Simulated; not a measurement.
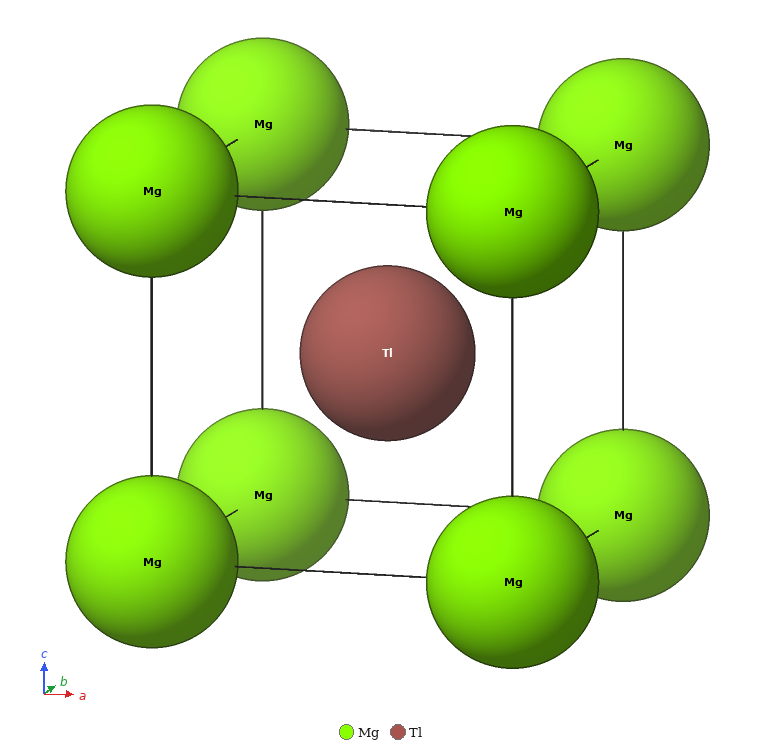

A spheres-only rendering, viewed slightly off an axis. The conventional unit cell is outlined; an atom on or near a face, edge or corner is repeated at each equivalent position.

What ratio of elements does the structure have?

MgTl. The cell holds 1 Mg, 1 Tl, counting shared atoms by their share.

What are the crystal system and the lattice centring?

Primitive cubic.

What is the Hermann-Mauguin symbol of the space group?

Pm-3m (No. 221), with Mg on 1a and Tl on 1b.

What structure family is shown?

Caesium chloride (CsCl, B2) type.

Starting structure: a structure as deposited in the Crystallography Open Database. It was relaxed with DFT PBEsol, scalar-relativistic, plane waves, PAW under a constraint or pressure on the cell, so some stress remains.

At this level of theory the run's own cell isn't at rest (compressed, at 15 GPa), so its distances can differ from those at equilibrium, the more so the softer the solid.

Cost: the run behind this (2 atoms in its input) took 6.5 s of wall time on one thread of Arm Neoverse V1, with a peak memory of 0.34 GiB. The host was shared, and the program was a development build.
